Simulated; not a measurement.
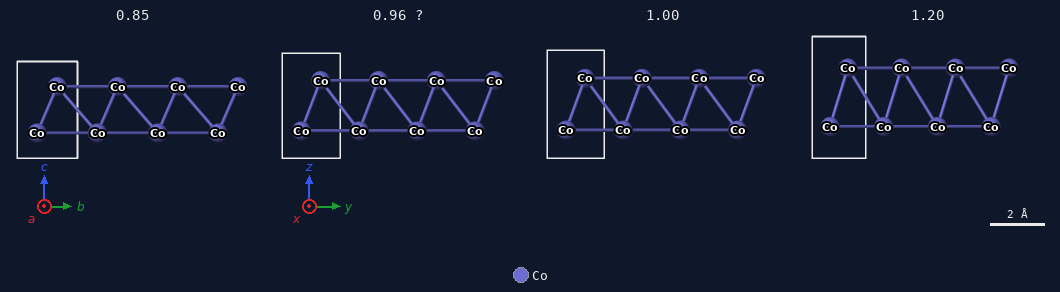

Energy scan for solid Co (P-3m1), in which the ratio of the cell's length along z to its lengths across, counted as 1 for the reference, is changed at fixed volume (a c/a path), with the atoms kept at their fractional coordinates. x, y and z are the Cartesian axes of the input. A ball-and-stick model of the cell of the calculation, repeated 4 × 4 × 1 with one cell outlined, seen along the a axis.

Level of theory: DFT PBE, scalar-relativistic, plane waves, PAW. Settings: plane-wave cutoff 420 eV; k-point mesh 24 × 24 × 14; occupations gaussian; smearing width 0.15 eV; collinear spin. Energies (free energies at the smearing named) are counted from the cell as listed in its source, which wasn't relaxed.

```
axial ratio over its reference value  E − E(ref) (meV/atom)
                                0.85                  146.8
                                0.92                   38.4
                                0.96                      ?
                                1.00                    0.0
                                1.10                   69.1
                                1.20                  236.5
```

**Fill in the missing row.**

A straight line between the two neighbours gives 19.2 meV/atom. A cubic through the four nearest rows (0.85, 0.92, 1.00, 1.10) gives, with Lagrange weights, (−0.0853)(146.8) + (0.6111)(38.4) + (0.5133)(0.0) + (−0.0391)(69.1) = 8.2 meV/atom. The calculation gives 7.7 meV/atom, so the cubic is 0.5 meV/atom too high and the straight line 11.5 meV/atom too high, as the curve bends upwards here.

The whole profile:

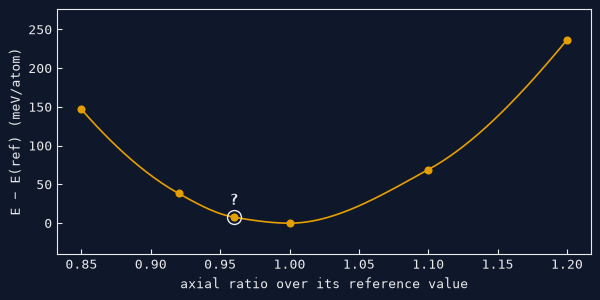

Time and hardware: 6 of the runs behind this (PBE single point; inputs of 2 atoms) needed 43 to 55 s of wall time each (median 49 s), on one thread of Intel Xeon Platinum 8488C (Sapphire Rapids). Launch command: `dft run input.yaml --threads 1 --pin off --max-ram 2560MiB --backend cpu --events-out ev --progress --plain --runs-dir out`. The hosts were shared, and the program was a development build.
